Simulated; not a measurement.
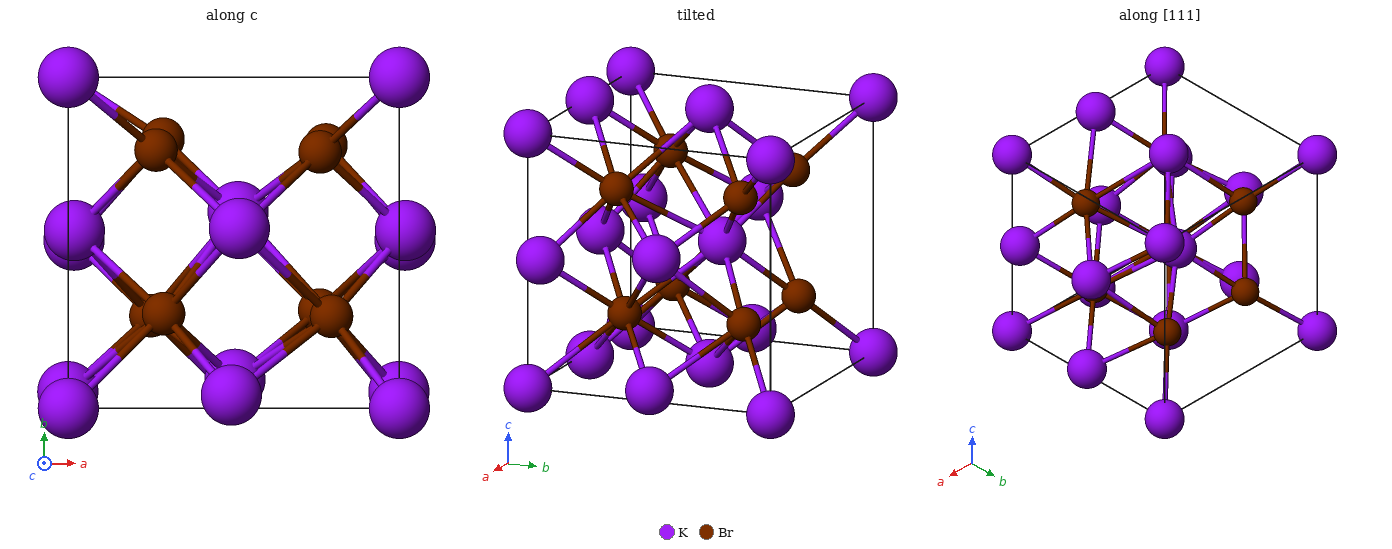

Crystal structure, ball-and-stick style, seen along the c axis, slightly off an axis and along [111]. Atoms at the boundary of the unit cell (the box) are drawn once for each face, edge or corner they touch.

The lattice constants are a = 8.09 Å, b = 8.09 Å, c = 8.09 Å, α = 90.00°, β = 90.00°, γ = 90.00°.

The composition is KBr.

What does the coordination shell of Br look like?

Eight K in a distorted cubic arrangement at about 3.1 to 4.0 Å.

Does the bonding give isolated units, chains, sheets or a framework?

The bonds build a three-dimensional framework.

Origin of the cell: a structure listed in the Materials Project. The cell is a frame of a molecular-dynamics run on it. It was run through an electronic-structure code as a DFT input.
